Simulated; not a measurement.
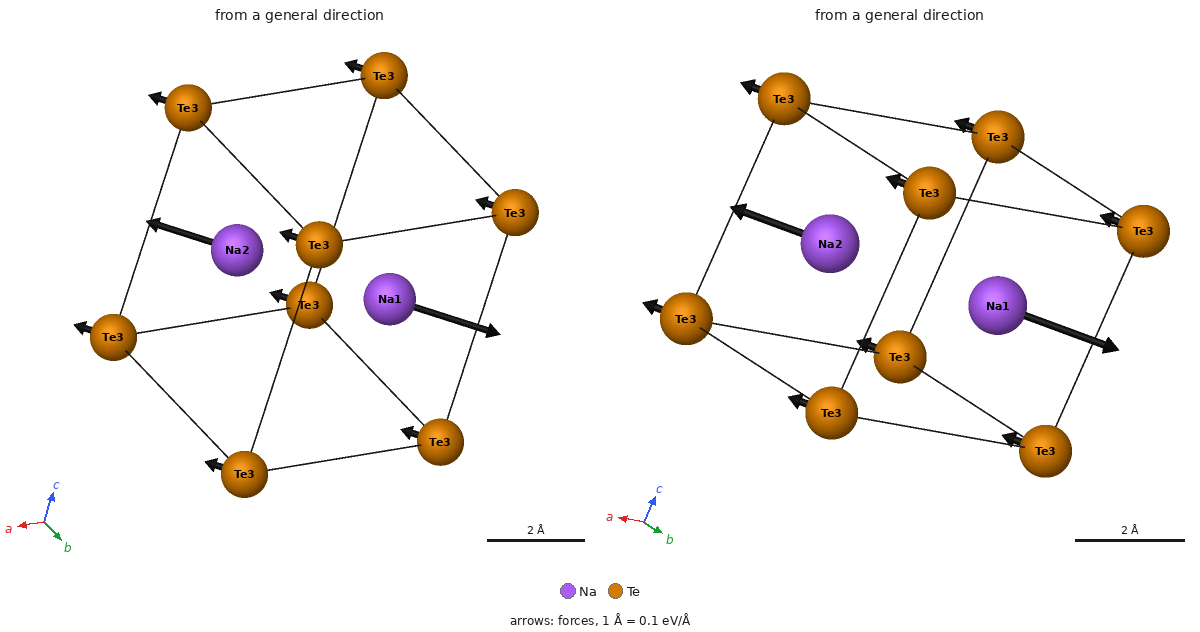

An orthographic spheres-only view of the structure, from two general directions. The frame is the cell (the run's own, in a reduced setting); atoms at its boundary are shown with their periodic copies. The arrows are the computed forces on the atoms.

System: Na₂Te. Level of theory and settings: unnamed code, DFT PBE, scalar-relativistic, plane waves, PAW, plane waves to 420 eV, k-points about 0.25 Å⁻¹ apart, Gaussian smearing of 0.02 eV, no spin polarisation.

**Do the forces show a relaxed structure?**

No. The atoms still feel forces of up to about 0.19 eV/Å, above a usual threshold of 0.01 to 0.03 eV/Å.

**Name the atom under the greatest force.**

Na1, about 0.19 eV/Å.

Origin of the cell: a structure as deposited in the Crystallography Open Database. The cell was then strained or its atoms displaced on purpose. It was run through an electronic-structure code as a DFT input.

The PBE single point behind this (3 atoms in its input) took 60 s of wall time on one thread (processor not recorded). Command: `dft run input.yaml --threads 1 --pin off --max-ram 1331MiB --backend cpu --events-out ev --progress --plain --runs-dir out`. The program was a development build.
